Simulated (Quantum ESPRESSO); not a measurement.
## Electronic-structure run of HfC (part 1 of 2)

System: HfC (Fm-3m, 2 atoms in the cell).
Method: Kohn-Sham DFT of a periodic cell, AM05, SG15 PBE 1.2, no spin polarisation (Quantum ESPRESSO 7.5).

The structure derives from an entry of the Crystallography Open Database.

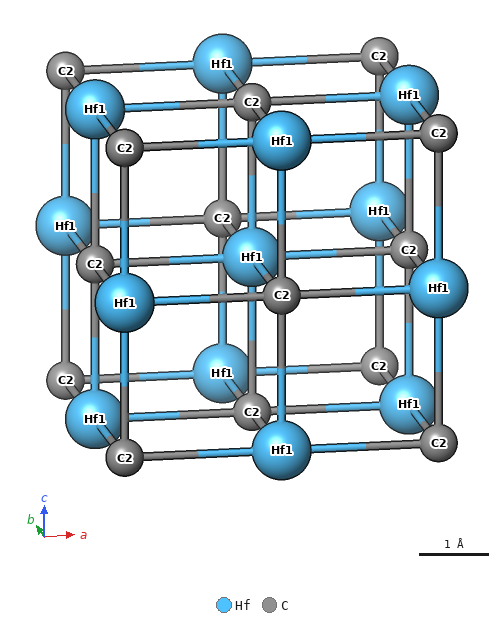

The input geometry (ball-and-stick view of the cell 4 times as large as that of the calculation, set on its symmetry axes, seen slightly off an axis; atoms are numbered from 1 in the order of the input). An atom can appear more than once, as a periodic image. Near neighbours in the periodic cell (some may lie outside the picture): Hf has 6 C at 2.33 Å; C has 6 Hf at 2.33 Å.

Summary

```tsv
quantity	value
outcome	converged
space group (tolerance 0.01 Å)	Fm-3m (225)
electrons treated	30
free energy	−6236.0182 eV
Fermi energy	23.808 eV
gap on the k-point mesh	none (metallic)
pressure	−6.86 GPa
largest force (length of the vector)	under 0.001 eV/Å
hardware	1 thread of Arm Neoverse V2, 24 GiB of memory available, shared host
wall time	89 s
peak memory	0.1 GiB
```

Notes

Further notes kept with the run: potentials made for another functional. Points of doubt noted for this run: potentials made for another functional. Spin–orbit coupling is left out, which matters for Hf. The cell is under a tension of 6.9 GPa at this level, so it is not at its volume of zero pressure.

Input file
```
&CONTROL
  calculation = 'scf'
  prefix = 'pwscf'
  outdir = './tmp'
  pseudo_dir = './pseudo'
  tprnfor = .true.
  tstress = .true.
  disk_io = 'low'
/
&SYSTEM
  ibrav = 0
  nat = 2
  ntyp = 2
  ecutwfc = 88
  nbnd = 22
  input_dft = 'XC-000I-000I-120L-135L-000I-000I'
  occupations = 'smearing'
  smearing = 'fd'
  degauss = 0.00367493
/
&ELECTRONS
  conv_thr = 4d-10
  electron_maxstep = 120
  mixing_beta = 0.5
/
ATOMIC_SPECIES
Hf   178.4900 Hf_ONCV_PBE-1.2.upf
C     12.0110 C_ONCV_PBE-1.2.upf
CELL_PARAMETERS angstrom
   0.0000000000    2.3250000000    2.3250000000
   2.3250000000    0.0000000000    2.3250000000
   2.3250000000    2.3250000000    0.0000000000
ATOMIC_POSITIONS crystal
Hf     0.5000000000    0.5000000000    0.5000000000
C      0.0000000000    0.0000000000    0.0000000000
K_POINTS automatic
10 10 10 0 0 0
```

File pp_density.in
```
&INPUTPP
  prefix = 'pwscf'
  outdir = './tmp'
  filplot = 'density.dat'
  plot_num = 0
/
&PLOT
  nfile = 1
  filepp(1) = 'density.dat'
  iflag = 3
  output_format = 6
  fileout = 'density.cube'
/
```

File pp_potential.in
```
&INPUTPP
  prefix = 'pwscf'
  outdir = './tmp'
  filplot = 'potential.dat'
  plot_num = 11
/
&PLOT
  nfile = 1
  filepp(1) = 'potential.dat'
  iflag = 3
  output_format = 6
  fileout = 'potential.cube'
/
```

File pp_elf.in
```
&INPUTPP
  prefix = 'pwscf'
  outdir = './tmp'
  filplot = 'elf.dat'
  plot_num = 8
/
&PLOT
  nfile = 1
  filepp(1) = 'elf.dat'
  iflag = 3
  output_format = 6
  fileout = 'elf.cube'
/
```

File bands.in
```
&CONTROL
  calculation = 'bands'
  prefix = 'pwscf'
  outdir = './tmp'
  pseudo_dir = './pseudo'
  disk_io = 'low'
  verbosity = 'high'
/
&SYSTEM
  ibrav = 0
  nat = 2
  ntyp = 2
  ecutwfc = 88
  nbnd = 22
  input_dft = 'XC-000I-000I-120L-135L-000I-000I'
  occupations = 'smearing'
  smearing = 'fd'
  degauss = 0.00367493
/
&ELECTRONS
  conv_thr = 1d-08
  electron_maxstep = 120
  mixing_beta = 0.5
  diago_full_acc = .true.
  startingwfc = 'random'
/
ATOMIC_SPECIES
Hf   178.4900 Hf_ONCV_PBE-1.2.upf
C     12.0110 C_ONCV_PBE-1.2.upf
CELL_PARAMETERS angstrom
   0.0000000000    2.3250000000    2.3250000000
   2.3250000000    0.0000000000    2.3250000000
   2.3250000000    2.3250000000    0.0000000000
ATOMIC_POSITIONS crystal
Hf     0.5000000000    0.5000000000    0.5000000000
C      0.0000000000    0.0000000000    0.0000000000
K_POINTS crystal
60
 0.0000000000  0.0000000000  0.0000000000 1
 0.0625000000  0.0000000000  0.0625000000 1
 0.1250000000  0.0000000000  0.1250000000 1
 0.1875000000  0.0000000000  0.1875000000 1
 0.2500000000  0.0000000000  0.2500000000 1
 0.3125000000  0.0000000000  0.3125000000 1
 0.3750000000  0.0000000000  0.3750000000 1
 0.4375000000  0.0000000000  0.4375000000 1
 0.5000000000  0.0000000000  0.5000000000 1
 0.5000000000  0.0625000000  0.5625000000 1
 0.5000000000  0.1250000000  0.6250000000 1
 0.5000000000  0.1875000000  0.6875000000 1
 0.5000000000  0.2500000000  0.7500000000 1
 0.4375000000  0.3125000000  0.7500000000 1
 0.3750000000  0.3750000000  0.7500000000 1
 0.3375000000  0.3375000000  0.6750000000 1
 0.3000000000  0.3000000000  0.6000000000 1
 0.2625000000  0.2625000000  0.5250000000 1
 0.2250000000  0.2250000000  0.4500000000 1
 0.1875000000  0.1875000000  0.3750000000 1
 0.1500000000  0.1500000000  0.3000000000 1
 0.1125000000  0.1125000000  0.2250000000 1
 0.0750000000  0.0750000000  0.1500000000 1
 0.0375000000  0.0375000000  0.0750000000 1
 0.0000000000  0.0000000000  0.0000000000 1
 0.0625000000  0.0625000000  0.0625000000 1
 0.1250000000  0.1250000000  0.1250000000 1
 0.1875000000  0.1875000000  0.1875000000 1
 0.2500000000  0.2500000000  0.2500000000 1
 0.3125000000  0.3125000000  0.3125000000 1
 0.3750000000  0.3750000000  0.3750000000 1
 0.4375000000  0.4375000000  0.4375000000 1
 0.5000000000  0.5000000000  0.5000000000 1
 0.5250000000  0.4500000000  0.5250000000 1
 0.5500000000  0.4000000000  0.5500000000 1
 0.5750000000  0.3500000000  0.5750000000 1
 0.6000000000  0.3000000000  0.6000000000 1
 0.6250000000  0.2500000000  0.6250000000 1
 0.5833333333  0.2500000000  0.6666666667 1
 0.5416666667  0.2500000000  0.7083333333 1
 0.5000000000  0.2500000000  0.7500000000 1
 0.5000000000  0.2857142857  0.7142857143 1
 0.5000000000  0.3214285714  0.6785714286 1
 0.5000000000  0.3571428571  0.6428571429 1
 0.5000000000  0.3928571429  0.6071428571 1
 0.5000000000  0.4285714286  0.5714285714 1
 0.5000000000  0.4642857143  0.5357142857 1
 0.5000000000  0.5000000000  0.5000000000 1
 0.4821428571  0.4821428571  0.5357142857 1
 0.4642857143  0.4642857143  0.5714285714 1
 0.4464285714  0.4464285714  0.6071428571 1
 0.4285714286  0.4285714286  0.6428571429 1
 0.4107142857  0.4107142857  0.6785714286 1
 0.3928571429  0.3928571429  0.7142857143 1
 0.3750000000  0.3750000000  0.7500000000 1
 0.6250000000  0.2500000000  0.6250000000 1
 0.5937500000  0.1875000000  0.5937500000 1
 0.5625000000  0.1250000000  0.5625000000 1
 0.5312500000  0.0625000000  0.5312500000 1
 0.5000000000  0.0000000000  0.5000000000 1
```

Command:
```bash
OMP_NUM_THREADS=1 pw.x -in pw.in > pw.out
OMP_NUM_THREADS=1 pp.x -in pp_density.in > pp_density.out
OMP_NUM_THREADS=1 pp.x -in pp_potential.in > pp_potential.out
OMP_NUM_THREADS=1 pp.x -in pp_elf.in > pp_elf.out
OMP_NUM_THREADS=1 pw.x -in bands.in > bands.out
```

Log
```
This program is part of the open-source Quantum ESPRESSO suite
     for quantum simulation of materials; please cite
         "P. Giannozzi et al., J. Phys.:Condens. Matter 21 395502 (2009);
         "P. Giannozzi et al., J. Phys.:Condens. Matter 29 465901 (2017);
         "P. Giannozzi et al., J. Chem. Phys. 152 154105 (2020);
          URL
     in publications or presentations arising from this work. More details at

     IMPORTANT: XC functional enforced from input :
     Exchange-correlation= XC-000I-000I-120L-135L-000I-000I
                           (   0   0 120 135   0   0   0)
     Any further DFT definition will be discarded
     Please, verify this is what you really want

     Message from routine setup:
     using ibrav=0 with symmetry is DISCOURAGED, use correct ibrav instead

     G-vector sticks info
     --------------------
     sticks:   dense  smooth     PW     G-vecs:    dense   smooth      PW
     Sum         931     931    283                18907    18907    3119

     Using Slab Decomposition

     bravais-lattice index     =            0
     lattice parameter (alat)  =       6.2135  a.u.
     unit-cell volume          =     169.6272 (a.u.)^3
     number of atoms/cell      =            2
     number of atomic types    =            2
     number of electrons       =        30.00
     number of Kohn-Sham states=           22
     kinetic-energy cutoff     =      88.0000  Ry
     charge density cutoff     =     352.0000  Ry
     scf convergence threshold =      4.0E-10
     mixing beta               =       0.5000
     number of iterations used =            8  plain     mixing
     Exchange-correlation= XC-000I-000I-120L-135L-000I-000I
                           (   0   0 120 135   0   0   0)

     celldm(1)=   6.213507  celldm(2)=   0.000000  celldm(3)=   0.000000
     celldm(4)=   0.000000  celldm(5)=   0.000000  celldm(6)=   0.000000

     crystal axes: (cart. coord. in units of alat)
               a(1) = (   0.000000   0.707107   0.707107 )
               a(2) = (   0.707107   0.000000   0.707107 )
               a(3) = (   0.707107   0.707107   0.000000 )

     reciprocal axes: (cart. coord. in units 2 pi/alat)
               b(1) = ( -0.707107  0.707107  0.707107 )
               b(2) = (  0.707107 -0.707107  0.707107 )
               b(3) = (  0.707107  0.707107 -0.707107 )

     PseudoPot. # 1 for Hf read from file:
     Hf_ONCV_PBE-1.2.upf
     Pseudo is Norm-conserving, Zval = 26.0
     Generated using ONCVPSP code by D. R. Hamann
     Using radial grid of  602 points,  8 beta functions with:
                l(1) =   0
                l(2) =   0
                l(3) =   1
                l(4) =   1
                l(5) =   2
                l(6) =   2
                l(7) =   3
                l(8) =   3

     PseudoPot. # 2 for C  read from file:
     C_ONCV_PBE-1.2.upf
     Pseudo is Norm-conserving, Zval =  4.0
     Generated using ONCVPSP code by D. R. Hamann
     Using radial grid of  602 points,  4 beta functions with:
                l(1) =   0
                l(2) =   0
                l(3) =   1
                l(4) =   1

     atomic species   valence    mass     pseudopotential
     Hf               26.00   178.49000     Hf( 1.00)
     C                 4.00    12.01100     C ( 1.00)

     48 Sym. Ops., with inversion, found

   Cartesian axes

     site n.     atom                  positions (alat units)
         1        Hf     tau(   1) = (   0.7071068   0.7071068   0.7071068  )
         2        C      tau(   2) = (   0.0000000   0.0000000   0.0000000  )

     number of k points=    47  Fermi-Dirac smearing, width (Ry)=  0.0037
                       cart. coord. in units 2pi/alat
        k(    1) = (   0.0000000   0.0000000   0.0000000), wk =   0.0020000
        k(    2) = (   0.0707107   0.0707107  -0.0707107), wk =   0.0160000
        k(    3) = (   0.1414214   0.1414214  -0.1414214), wk =   0.0160000
        k(    4) = (   0.2121320   0.2121320  -0.2121320), wk =   0.0160000
        k(    5) = (   0.2828427   0.2828427  -0.2828427), wk =   0.0160000
        k(    6) = (  -0.3535534  -0.3535534   0.3535534), wk =   0.0080000
        k(    7) = (   0.1414214  -0.0000000   0.0000000), wk =   0.0120000
        k(    8) = (   0.2121320   0.0707107  -0.0707107), wk =   0.0480000
        k(    9) = (   0.2828427   0.1414214  -0.1414214), wk =   0.0480000
        k(   10) = (   0.3535534   0.2121320  -0.2121320), wk =   0.0480000
        k(   11) = (  -0.2828427  -0.4242641   0.4242641), wk =   0.0480000
        k(   12) = (  -0.2121320  -0.3535534   0.3535534), wk =   0.0480000
        k(   13) = (  -0.1414214  -0.2828427   0.2828427), wk =   0.0480000
        k(   14) = (  -0.0707107  -0.2121320   0.2121320), wk =   0.0480000
        k(   15) = (   0.0000000  -0.1414214   0.1414214), wk =   0.0240000
        k(   16) = (   0.2828427  -0.0000000   0.0000000), wk =   0.0120000
        k(   17) = (   0.3535534   0.0707107  -0.0707107), wk =   0.0480000
        k(   18) = (   0.4242641   0.1414214  -0.1414214), wk =   0.0480000
        k(   19) = (  -0.2121320  -0.4949747   0.4949747), wk =   0.0480000
        k(   20) = (  -0.1414214  -0.4242641   0.4242641), wk =   0.0480000
        k(   21) = (  -0.0707107  -0.3535534   0.3535534), wk =   0.0480000
        k(   22) = (   0.0000000  -0.2828427   0.2828427), wk =   0.0240000
        k(   23) = (   0.4242641   0.0000000  -0.0000000), wk =   0.0120000
        k(   24) = (   0.4949747   0.0707107  -0.0707107), wk =   0.0480000
        k(   25) = (  -0.1414214  -0.5656854   0.5656854), wk =   0.0480000
        k(   26) = (  -0.0707107  -0.4949747   0.4949747), wk =   0.0480000
        k(   27) = (  -0.0000000  -0.4242641   0.4242641), wk =   0.0240000
        k(   28) = (   0.5656854  -0.0000000   0.0000000), wk =   0.0120000
        k(   29) = (  -0.0707107  -0.6363961   0.6363961), wk =   0.0480000
        k(   30) = (   0.0000000  -0.5656854   0.5656854), wk =   0.0240000
        k(   31) = (  -0.7071068   0.0000000   0.0000000), wk =   0.0060000
        k(   32) = (   0.2828427   0.1414214   0.0000000), wk =   0.0480000
        k(   33) = (   0.3535534   0.2121320  -0.0707107), wk =   0.0960000
        k(   34) = (  -0.2828427  -0.4242641   0.5656854), wk =   0.0960000
        k(   35) = (  -0.2121320  -0.3535534   0.4949747), wk =   0.0480000
        k(   36) = (   0.4242641   0.1414214  -0.0000000), wk =   0.0480000
        k(   37) = (  -0.2121320  -0.4949747   0.6363961), wk =   0.0960000
        k(   38) = (  -0.1414214  -0.4242641   0.5656854), wk =   0.0960000
        k(   39) = (  -0.0707107  -0.3535534   0.4949747), wk =   0.0960000
        k(   40) = (   0.0000000  -0.2828427   0.4242641), wk =   0.0480000
        k(   41) = (  -0.1414214  -0.5656854   0.7071068), wk =   0.0480000
        k(   42) = (  -0.0707107  -0.4949747   0.6363961), wk =   0.0960000
        k(   43) = (   0.0000000  -0.4242641   0.5656854), wk =   0.0480000
        k(   44) = (  -0.7071068   0.1414214   0.0000000), wk =   0.0240000
        k(   45) = (  -0.1414214  -0.4242641   0.7071068), wk =   0.0480000
        k(   46) = (  -0.0707107  -0.3535534   0.6363961), wk =   0.0480000
        k(   47) = (  -0.7071068   0.2828427   0.0000000), wk =   0.0240000

     Dense  grid:    18907 G-vectors     FFT dimensions: (  40,  40,  40)

     WARNING: libxc functional with ID  120 depends
      on external parameters: check the user_guide of
      QE if you need to modify them or to check their
      default values.

     WARNING: libxc functional with ID  135 depends
      on external parameters: check the user_guide of
      QE if you need to modify them or to check their
      default values.

     Initial potential from superposition of free atoms

     starting charge      29.8715, renormalised to      30.0000
     Starting wfcs are random

     Self-consistent Calculation

     iteration #  1     ecut=    88.00 Ry     beta= 0.50
     Davidson diagonalization with overlap
     ethr =  1.00E-02,  avg # of iterations = 10.4

     total energy              =    -458.07885069 Ry
     estimated scf accuracy    <       0.64898002 Ry

     iteration #  2     ecut=    88.00 Ry     beta= 0.50
     Davidson diagonalization with overlap
     ethr =  2.16E-03,  avg # of iterations =  2.0

     total energy              =    -458.29013453 Ry
     estimated scf accuracy    <       0.28734556 Ry

     iteration #  3     ecut=    88.00 Ry     beta= 0.50
     Davidson diagonalization with overlap
     ethr =  9.58E-04,  avg # of iterations =  1.8

     total energy              =    -458.33850887 Ry
     estimated scf accuracy    <       0.00397284 Ry

     iteration #  4     ecut=    88.00 Ry     beta= 0.50
     Davidson diagonalization with overlap
     ethr =  1.32E-05,  avg # of iterations =  3.1

     total energy              =    -458.33882519 Ry
     estimated scf accuracy    <       0.00058114 Ry

     iteration #  5     ecut=    88.00 Ry     beta= 0.50
     Davidson diagonalization with overlap
     ethr =  1.94E-06,  avg # of iterations =  2.9

     total energy              =    -458.33887857 Ry
     estimated scf accuracy    <       0.00001040 Ry

     iteration #  6     ecut=    88.00 Ry     beta= 0.50
     Davidson diagonalization with overlap
     ethr =  3.47E-08,  avg # of iterations =  2.7

     total energy              =    -458.33888014 Ry
     estimated scf accuracy    <       0.00000478 Ry

     iteration #  7     ecut=    88.00 Ry     beta= 0.50
     Davidson diagonalization with overlap
     ethr =  1.59E-08,  avg # of iterations =  2.0

     total energy              =    -458.33888083 Ry
     estimated scf accuracy    <       0.00000028 Ry

     iteration #  8     ecut=    88.00 Ry     beta= 0.50
     Davidson diagonalization with overlap
     ethr =  9.28E-10,  avg # of iterations =  2.0

     total energy              =    -458.33888088 Ry
     estimated scf accuracy    <       0.00000001 Ry

     iteration #  9     ecut=    88.00 Ry     beta= 0.50
     Davidson diagonalization with overlap
     ethr =  3.78E-11,  avg # of iterations =  2.0

     total energy              =    -458.33888088 Ry
     estimated scf accuracy    <          4.2E-09 Ry

     iteration # 10     ecut=    88.00 Ry     beta= 0.50
     Davidson diagonalization with overlap
     ethr =  1.39E-11,  avg # of iterations =  1.9

     End of self-consistent calculation

          k = 0.0000 0.0000 0.0000 (  2421 PWs)   bands (ev):

   -37.3268  -5.7423  -5.7423  -5.7423  11.4069  12.9409  13.0304  13.0304
    13.0304  13.0832  13.0832  13.0832  24.8477  24.8477  24.8477  25.0819
    25.0819  25.0819  27.1384  27.1384  30.4780  34.5911

          k = 0.0707 0.0707-0.0707 (  2373 PWs)   bands (ev):

   -37.3230  -5.8121  -5.7490  -5.7490  11.6522  12.9449  13.0354  13.0367
    13.0367  13.0774  13.0774  13.0835  23.4107  23.8152  23.8152  25.5099
    25.5099  25.9102  28.2580  28.2580  31.0320  35.2787

          k = 0.1414 0.1414-0.1414 (  2361 PWs)   bands (ev):

   -37.3128  -5.9904  -5.7666  -5.7666  12.3075  12.9555  13.0518  13.0518
    13.0649  13.0649  13.0823  13.0841  21.6190  22.5540  22.5540  26.2565
    26.2565  26.4412  30.2520  30.2520  32.1856  36.9027

          k = 0.2121 0.2121-0.2121 (  2367 PWs)   bands (ev):

   -37.3003  -6.2022  -5.7882  -5.7882  12.8327  12.9702  13.0427  13.0427
    13.0794  13.0794  13.0849  13.5822  19.8802  21.5686  21.5686  27.1058
    27.3410  27.3410  32.3614  32.3614  32.8154  37.6964

          k = 0.2828 0.2828-0.2828 (  2364 PWs)   bands (ev):

   -37.2901  -6.3673  -5.8056  -5.8056  12.8953  12.9834  13.0294  13.0294
    13.0855  13.0990  13.0990  14.6731  18.3564  20.9534  20.9534  28.2034
    28.4901  28.4901  31.7548  34.2141  34.2141  37.9701

          k =-0.3536-0.3536 0.3536 (  2362 PWs)   bands (ev):

   -37.2862  -6.4290  -5.8122  -5.8122  12.9014  12.9885  13.0244  13.0244
    13.0858  13.1069  13.1069  15.3880  17.5249  20.7446  20.7446  29.0523
    29.0523  29.4994  30.2144  35.1992  35.1992  36.8994

          k = 0.1414-0.0000 0.0000 (  2369 PWs)   bands (ev):

   -37.3217  -5.8077  -5.7650  -5.7650  11.7257  12.9462  13.0358  13.0358
    13.0432  13.0774  13.0785  13.0785  22.8761  23.9347  23.9347  24.6244
    26.4694  26.4694  27.2942  28.8185  31.4329  35.4950

          k = 0.2121 0.0707-0.0707 (  2368 PWs)   bands (ev):

   -37.3136  -5.9398  -5.7900  -5.7771  12.2204  12.9548  13.0463  13.0471
    13.0635  13.0703  13.0784  13.0790  21.5617  22.8437  23.1957  24.9272
    26.9119  27.1596  28.6699  30.0903  32.7255  36.8281

          k = 0.2828 0.1414-0.1414 (  2371 PWs)   bands (ev):

   -37.3019  -6.1340  -5.8145  -5.7984  12.7841  12.9679  13.0452  13.0478
    13.0651  13.0773  13.0811  13.3825  20.1994  21.7144  22.2105  25.6509
    27.7776  27.8741  30.6350  31.7479  33.8537  37.8853
```
